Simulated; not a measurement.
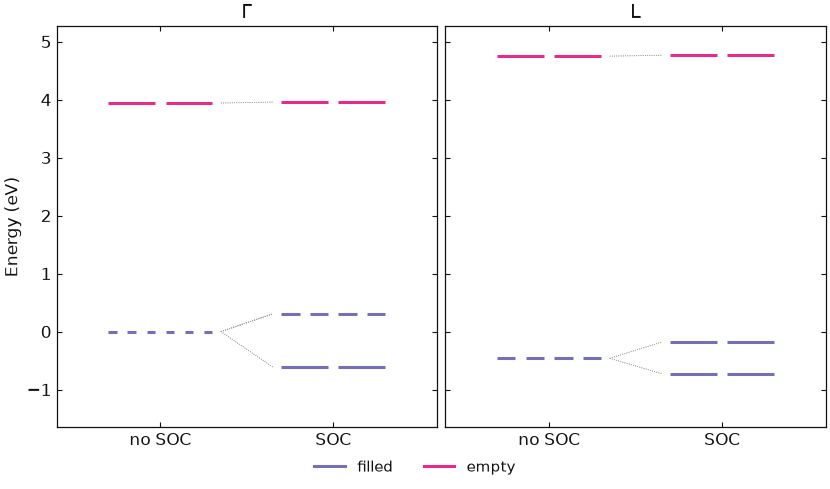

Levels at Γ and L, each bar one state with spin counted. Zero is the valence top without spin-orbit coupling, and the two sets are aligned on the mean of the six top valence states at Γ.

System: zincblende MgTe, space group F-43m (No. 216), 2 atoms in the primitive cell; cubic a = 6.464 Å. Run without spin-orbit coupling: PBE0, built-in PAW, 4×4×4 k mesh, 420 eV cutoff, Fermi-Dirac smearing of 0.05 eV. Run with it: PBE0 with D3(BJ) dispersion, built-in PAW, 4×4×4 k mesh, 420 eV cutoff, Fermi-Dirac smearing of 0.02 eV. Neither carries moments.

Question: How does spin-orbit coupling split the valence top at Γ?

Answer: The threefold valence top at Γ (six states with spin) splits into a fourfold level on top and a twofold one 0.92 eV below it, the split-off level.

Question: What happens to the direct gaps?

Answer: The vertical gap goes from 3.94 to 3.65 eV at Γ and from 5.21 to 4.94 eV at L. A third of the splitting is 0.31 eV, which accounts for the change at Γ: the fourfold level rises by about that much.

Question: And the smallest gap over all k points computed?

Answer: It narrows from 3.94 eV (valence top at Γ, conduction bottom at Γ) to 3.65 eV.

The k mesh is coarse, so the values aren't converged, least of all with exact exchange. The PAW data sets were made with another functional. The usual form of MgTe is wurtzite or NiAs-type.

Wall times with 2 atoms in the input: PBE0 single point, 15 s on 2 threads of Intel Xeon at 2.7 GHz; PBE0+D3(BJ) single point with spin-orbit coupling, 51 s on 2 threads of Intel Xeon Platinum 8488C (Sapphire Rapids). Launch command: `dft run input.yaml --threads 2 --pin off --max-ram 5632MiB --backend cpu --events-out ev --progress --plain --runs-dir out`. This isn't a like-for-like benchmark. The hosts were shared, so the times are rough. The program was a development build.
